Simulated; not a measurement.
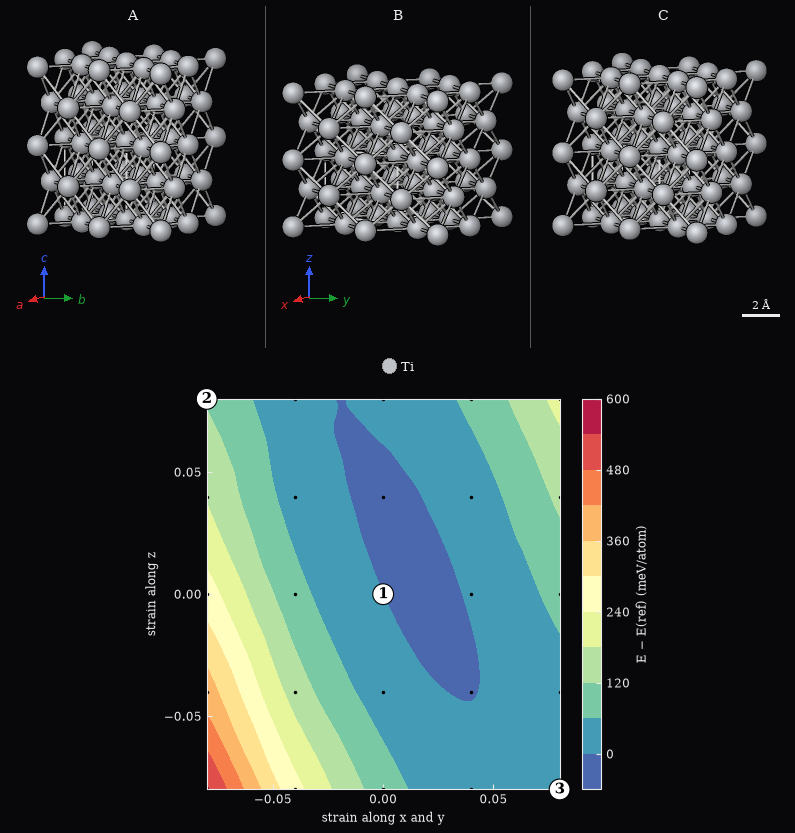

A scan of solid Ti (Fm-3m): the cell is strained equally along x and y and separately along z, with the atoms kept at their fractional coordinates. x, y and z are the Cartesian axes of the input. The map is interpolated between the computed points (dots). The frames are shuffled; each belongs to one numbered point. Style: ball-and-stick. Shown: the conventional cell (4 times the calculation's cell), repeated 2 × 2 × 2 with one cell outlined, slightly off an axis. Lengths and directions refer to the drawn axes.

Level of theory: DFT r2SCAN, scalar-relativistic, plane waves, PAW. (plane-wave cutoff 500 eV; k-point mesh 20 × 20 × 20; occupations gaussian; smearing width 0.15 eV; no spin polarisation). Energies (free energies at the smearing named) are counted from the cell as listed in its source, which wasn't relaxed.

> Which frame belongs to which numbered point?

Point 1 is frame C, at (0.000, 0.000) and 0 meV/atom; 2 is frame A, at (−0.080, 0.080) and 112 meV/atom; 3 is frame B, at (0.080, −0.080) and 26 meV/atom. In pairs of (strain along x and y; strain along z): the lowest computed point lies at (0.000, 0.040) (−7 meV/atom), the highest at (−0.080, −0.080) (548 meV/atom). The valley is tilted: raising the in-plane strain is made harder by raising the strain along z. Over the ranges scanned the energy rises more along the first axis, the in-plane strain. The pressure runs from −15.5 GPa at (0.080, 0.080) to 50.1 GPa at (−0.080, −0.080).

Time and hardware: 25 of the runs behind this (r2SCAN single point) took 4.4 to 17 s of wall time each (median 14 s), on one thread of Arm Neoverse V1 or Arm Neoverse V2. Launch command: `dft run input.yaml --threads 1 --pin off --max-ram 2560MiB --backend cpu --events-out ev --progress --plain --runs-dir out`. The hosts were shared with other jobs. The program was a development build.
